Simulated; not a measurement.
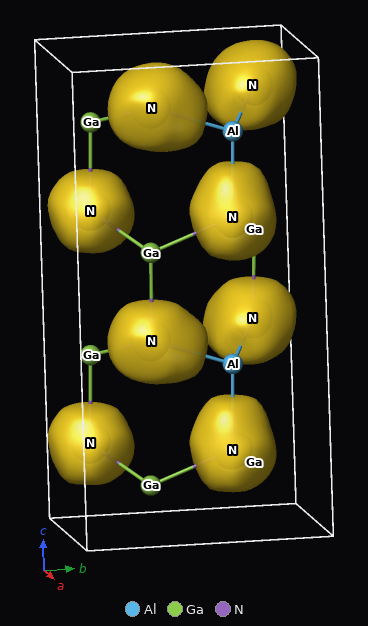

AlGa3N4. Isosurface of the electron localisation function at 0.65 (yellow), seen slightly off an axis. Only the valence region is drawn (cores and ρ < 0.01 e/Å³ removed). Sticks mark near contacts.

Space group P1; a cell that goes back to a database of computed crystals (as listed there, or changed since), not necessarily the ambient phase; not relaxed (largest force 1.1 eV/Å).

Level of theory: DFT PBEsol, scalar-relativistic, plane waves, PAW.

Core electrons are frozen (PAW), and the valence fields are smoothed inside the atomic spheres.

Identify the bonds, lone pairs and shells in this picture.

At this value the surface marks out six regions on N in which the atom's valence shell and bonds are merged and two regions wrapped around N (the valence shell of each), counted in one cell of 16 atoms. Any copies at cell faces, edges or corners count once.

Values along some short contacts:
Al–N (1.89 Å): the ELF peaks at about 0.90 between the atoms, as expected for a polar covalent bond. Ga–N (1.94 Å): the ELF peaks at about 0.85 in the valence shell of N, 0.7 Å from its nucleus, and is about 0.50 at the midpoint.

Metal or insulator at this level of theory?

It is gapped, with a Kohn–Sham gap of 1.7 eV on the k-point mesh, an upper bound to the gap of this method.

Timing: the PBEsol single point behind this (16 atoms in its input) needed 75 s (wall time) on 2 threads of Arm Neoverse V2, with a peak memory of 0.85 GiB. The command was `dft run input.yaml --threads 2 --pin off --max-ram 5120MiB --backend cpu --events-out ev --progress --plain --runs-dir out`. The host was shared, and the program was a development build.
